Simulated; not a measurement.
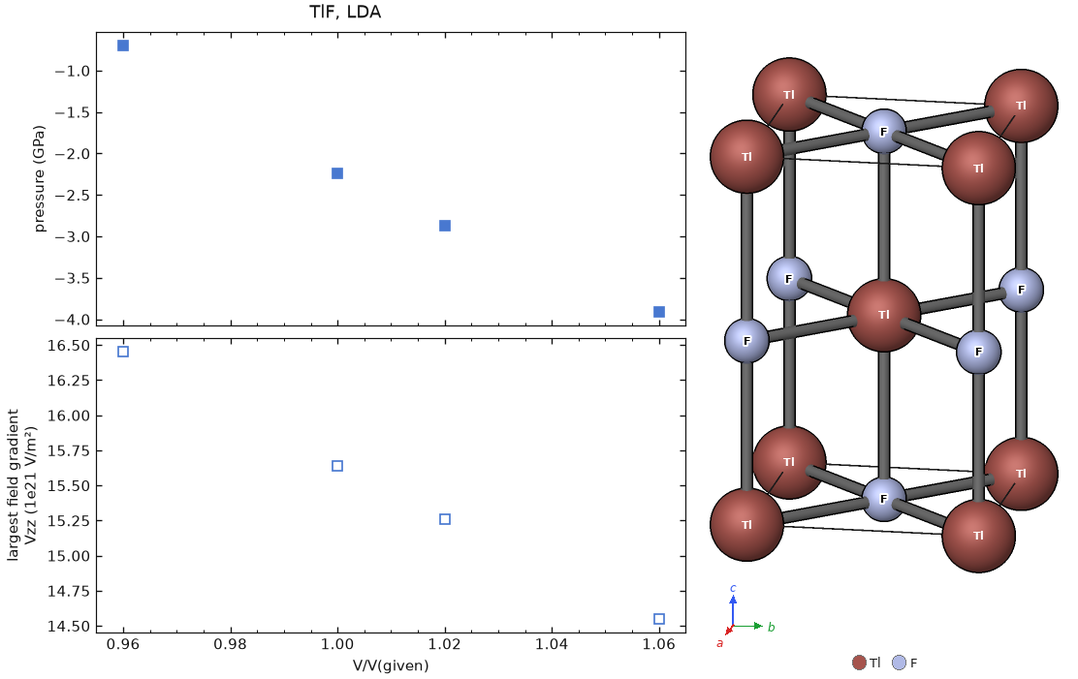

The plot gives the computed pressure and largest field gradient Vzz against V/V(given) for TlF, space group I4/mmm (No. 139). The conventional cell is drawn beside the plot.

Structure:
```
CELL_PARAMETERS angstrom
-1.88550 1.88550 3.05750
1.88550 -1.88550 3.05750
1.88550 1.88550 -3.05750
ATOMIC_POSITIONS crystal
Tl 0.00000 0.00000 0.00000
F 0.50000 0.50000 0.00000
```

How it was computed, with an electronic-structure code: periodic Kohn-Sham DFT of a crystal at fixed atoms, scaled to the stated factor times the given cell; pressure positive in compression. Level: LDA, no spin-orbit coupling.

```csv
setting,value
method,all-electron PAW
relativity,scalar
k mesh,10×10×10
occupations,Fermi–Dirac
smearing width,0.02 eV
nucleus,Gaussian
```

V(given) is 21.74 Å³/atom.

The point at V/V(given) 0.99 is left out of the plot. What does the calculation give there?

| V/V(given) | pressure (GPa) | largest field gradient Vzz (1e21 V/m²) |
| --- | --- | --- |
| 0.99 | −1.890 | 15.834 |

Limits of the calculation: field gradient without spin-orbit coupling on heavy atoms; no spin-orbit coupling on heavy atoms; the volumes run don't bracket the minimum of the energy, so any equilibrium value is extrapolated; the atomic fractions, and in a volume scan the shape, are frozen while scaling, which makes layered, chain and framework solids too stiff.

Timing: 5 timed runs behind this (inputs of 2 atoms) took 6.7 to 15 s of wall time each (median 7.9 s), on one thread of Arm Neoverse V2 or Intel Xeon 6975P-C (Granite Rapids). Launch command: `dft run input.yaml --threads 1 --pin off --max-ram 3072MiB --backend cpu --events-out ev --progress --plain --runs-dir out`. The hosts were shared, and the program was a development build.
